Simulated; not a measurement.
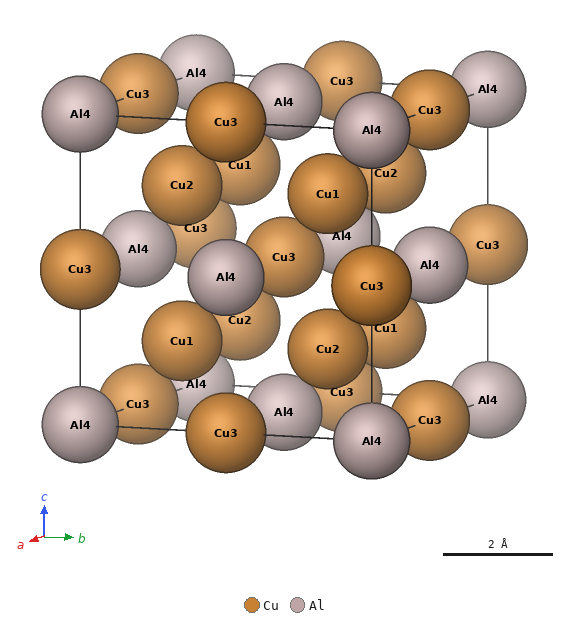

The structure as given in the input (spheres-only view of the cell 4 times as large as that of the calculation, set on its symmetry axes, seen slightly off an axis; atoms are numbered from 1 in the order of the input).

## AlCu₃: a failed or faulty run and its cure

System: AlCu₃ (Fm-3m, 4 atoms in the cell).
Method of run A: DFT, PBEsol, plane waves, PAW.

The structure derives from a Materials Project entry. Text and figures count atoms from 1; the logs count them from 0 in places.

The input, run A:
```yaml
crystal:
  lattice:
    - [0.0, 2.888010988, 2.888010988]
    - [2.888010988, 0.0, 2.888010988]
    - [2.888010988, 2.888010988, 0.0]
  atoms:
    - { symbol: Cu, position: [0.75, 0.75, 0.75] }
    - { symbol: Cu, position: [0.25, 0.25, 0.25] }
    - { symbol: Cu, position: [0.5, 0.5, 0.5] }
    - { symbol: Al, position: [0.0, 0.0, 0.0] }
hamiltonian:
  xc: pbesol
  pseudopotentials: { kind: paw }
kpoints:
  mp_grid: { grid: [8, 8, 8] }
scf:
  occupations: { method: fermi_dirac, width: 0.05 }
  max_iter: 75
output:
  forces: true
  stress: true
  eigenvalues: true
relax:
  f_tol: 0.01
  max_steps: 40
  cell: { stress_tol: 0.05 }
basis:
  ecutwfc: "40 Ry/bohr"
```

Launched with:
```bash
dft run input.yaml --threads 2 --pin off --max-ram 5632MiB --backend cpu --events-out ev --progress --plain --runs-dir out
```

Hardware: 2 threads of Intel Xeon @ 2.90GHz (Ice Lake), 176 GiB of memory available, shared host.

Output (run A):
```
Error: YAML parse error: error: line 28 column 12: unknown unit factor `Ry/bohr`
  --> <input>:28:12
   |
26 |   cell: { stress_tol: 0.05 }
27 | basis:
28 |   ecutwfc: "40 Ry/bohr"
   |            ^ unknown unit factor `Ry/bohr`
```

### What went wrong, and how is the input to be mended?

The input was spoiled on purpose: a cutoff in the wrong unit (`basis.ecutwfc`). The program refused the input: “YAML parse error: error: line 28 column 12: unknown unit factor `Ry/bohr` --> <input>:28:12 | 26 | cell: { stress_tol: 0.05 } 27 | basis: 28 | ecutwfc: "40 Ry/bohr" | ^ unknown unit factor `Ry/bohr`”

A run of the same system that converges differs from this input as follows (lines with − go, lines with + come):
```diff
-  max_iter: 75
-basis:
-  ecutwfc: "40 Ry/bohr"
```

Output, shortened to warnings, some set-up lines, iterations and results (run B):
```
Basis set: ecut = 420 eV, 941 PW (Γ), exchange–correlation on 60×60×60 points (8 copies of the dense FFT grid, shifted against one another)
Symmetry: 48 space group operations
k-points: 29 of 512
Initial density: superposition of atomic densities (neutral atoms: chi_scale 0, normalization atom), corrected by the library's trained network
[...]
SCF iter   1: F=—  HF=-20291.602800 eV  |F-HF|=—  |Δ(HF+E_count)|=         —  Δρ=1.34e-2  dr2=4.30e-2  ethr=1.77e-3  ⟨swp⟩=5.4  Hψ=3622  notcnv=0  defer=4
SCF iter   2: F=—  HF=-20291.592559 eV  |F-HF|=—  |Δ(HF+E_count)|=   1.02e-2  Δρ=2.02e-3  dr2=1.21e-3  ethr=7.16e-5  ⟨swp⟩=2.0  Hψ=1904  notcnv=0  defer=35
SCF iter   3: F=—  HF=-20291.591966 eV  |F-HF|=—  |Δ(HF+E_count)|=   5.93e-4  Δρ=7.46e-4  dr2=8.72e-5  ethr=2.02e-6  ⟨swp⟩=2.0  Hψ=1778  notcnv=0  defer=35
SCF iter   4: F=—  HF=-20291.592005 eV  |F-HF|=—  |Δ(HF+E_count)|=   3.92e-5  Δρ=7.38e-5  dr2=1.87e-6  ethr=1.45e-7  ⟨swp⟩=1.0  Hψ=1010  notcnv=0  defer=35
SCF iter   5: F=—  HF=-20291.592005 eV  |F-HF|=—  |Δ(HF+E_count)|=   6.14e-7  Δρ=2.75e-5  dr2=1.97e-7  ethr=3.12e-9  ⟨swp⟩=2.0  Hψ=1642  notcnv=0  defer=35
[... 24 lines ...]
SCF iter   6: F=-20291.592637 eV  HF=-20291.592637 eV  |F-HF|=0.00e0  |Δ(HF+E_count)|=  3.64e-12  Δρ=4.41e-9  dr2=6.35e-15  ethr=1.00e-12  ⟨swp⟩=1.0  Hψ=1044  notcnv=0
SCF iter   7: F=-20291.592637 eV  HF=-20291.592637 eV  |F-HF|=0.00e0  |Δ(HF+E_count)|=    0.00e0  Δρ=2.34e-9  dr2=1.87e-15  ethr=1.00e-12  ⟨swp⟩=1.0  Hψ=1044  notcnv=0
SCF iter   8: F=-20291.592637 eV  HF=-20291.592637 eV  |F-HF|=0.00e0  |Δ(HF+E_count)|=    0.00e0  Δρ=5.63e-10  dr2=1.23e-16  ethr=1.00e-12  ⟨swp⟩=1.0  Hψ=2216  notcnv=0
SCF 4 converged in 8 iterations: F = -20291.592637 eV  dr2 = 1.23e-16
relax step   4: F+E_penalty+E_count = -20291.59263653 eV  Δ(F+E_penalty+E_count) = +9.934e-5 eV  max|allowed force component| = 6.361e-17 eV/Å  Δτ_max = 0.0000 Å  P = +0.002 …
basis re-selected at this cell: Δ(F+E_penalty+E_count) = +9.934e-5 eV, ΔP = -0.001 GPa vs the last step (what re-selecting the basis moved, of the pressure what is left beyond the Pulay correction that the steps carried, after the strain that the cell walked since its last selection, with what the …
SCF converged after 8 iterations
Free energy (F): -20291.592637 eV
Harris-Foulkes:  -20291.592637 eV  (|F-HF|=0.00e0)
Internal energy: -20291.589347 eV  (E = F + TS)
E sigma→0 (E₀):  -20291.590992 eV
Entropy (-TS):   -0.003290 eV (-0.822 meV/atom)
Fermi energy:    15.364937 eV
--- Per-component energies (eV) ---
  E_band       = -1152.492815
  E_kinetic    = 926.490400
  E_local      = -13859.434013  (includes V_loc(G=0)·N_el)
  E_nonlocal   = 1181.564292
  E_hartree    = 6162.286019
  E_xc         = -308.981170
  E_vxc        = -378.641847  (∫ρ·V_xc dr)
  E_paw        = -5331.059744  (= ΣΔE_a)
  E_vpaw       = -1347.044465  (= ΣTr[D̂ρ^β])
  E_aug_tail   = 0.000779  (compensation charges beyond the density's cutoff)
  E_ewald      = -9063.093655
  E_core_change = 0.637746  (= ΣΔE_core)
  E_smearing   = -0.003290  (= −TS)
  E_closure    = 0.000000  (closes the sum)
  Σ components = -20291.592637   (vs F -20291.592637, Δ=0.00e0)
--- Forces (eV/Å), atoms counted from 1 ---
  atom   1  Cu     0.00000000     0.00000000     0.00000000
  atom   2  Cu    -0.00000000    -0.00000000    -0.00000000
  atom   3  Cu     0.00000000    -0.00000000    -0.00000000
  atom   4  Al    -0.00000000     0.00000000    -0.00000000
  max |Σ_I F_I| component: 1.39e-17 eV/Å
--- Stress (GPa, compression-positive) ---
        0.001555       0.000000       0.000000
        0.000000       0.001555       0.000000
        0.000000       0.000000       0.001555
  P = ⅓ Tr σ = 0.0016 GPa (0.016 kbar)
--- Relaxed structure (3 steps of the walk, 3 accepted, 1 SCFs on fresh bases) ---
  F+E_penalty+E_count = -20291.59263653 eV   max|allowed force component| = 6.361e-17 eV/Å   (the final SCF, on the basis selected at the relaxed cell)
  cell:  # Å, volume = 47.9315 Å³
    - [1.1146126321959105e-34, 2.883125843799326, 2.883125843799326]
    - [2.883125843799326, 7.961518801399366e-35, 2.883125843799326]
    - [2.883125843799326, 2.883125843799326, 2.6750703172701853e-34]
  atoms:
    - { symbol: Cu, position: [0.75, 0.75, 0.75] }
[...]
```

The two runs side by side:

```tsv
quantity	run A	run B
outcome	refused	converged
free energy per atom (eV)	–	−5072.8982
gap on the mesh (eV)	–	0.00
pressure (GPa)	–	0.00
volume per atom (Å³)	–	11.98
largest force (eV/Å)	–	0.000
SCF iterations	–	26
irreducible k-points	–	29
```
